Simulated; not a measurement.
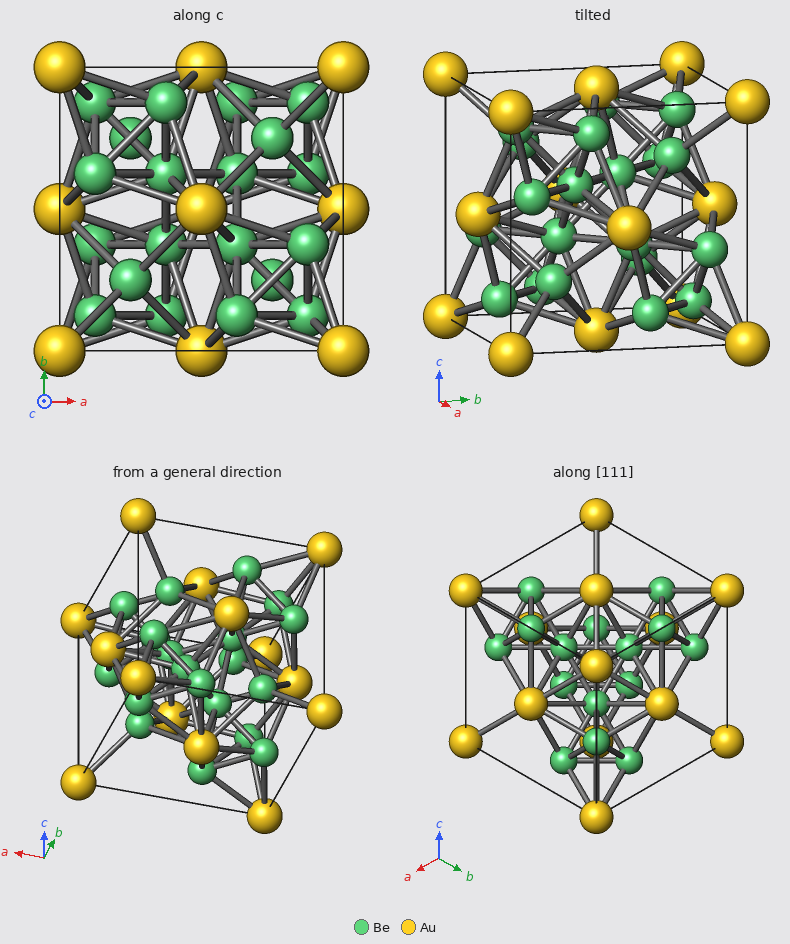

A ball-and-stick rendering, viewed along the c axis, slightly off an axis, from a general direction and along [111]. The frame is the conventional unit cell; atoms at its boundary are shown with their periodic copies.

Pairs joined by sticks: Au–Be up to 2.83 Å, Be–Be up to 2.34 Å (cut-off distances).

Question: Count the atoms and give the formula.

Answer: Be$_{5}$Au. The cell holds 20 Be, 4 Au, counting shared atoms by their share.

Question: What lattice type does the structure have?

Answer: Face-centred cubic.

Question: How far does the bonding extend?

Answer: The bonds build a three-dimensional framework.

Provenance: a structure as deposited in the Crystallography Open Database. The cell was then strained or its atoms displaced on purpose. The atoms were relaxed in a fixed cell with DFT PBE, scalar-relativistic, plane waves, PAW.

At this level of theory the cell isn't at rest (stretched, at -7 GPa), so its distances can differ from those at equilibrium, the more so the softer the solid.

Timing: the PBE relaxation behind this (6 atoms in its input) took 12 s of wall time on one thread of Arm Neoverse V1. Command: `dft run input.yaml --threads 1 --pin off --max-ram 2560MiB --backend cpu --events-out ev --progress --plain --runs-dir out`. The host was shared, and the program was a development build.
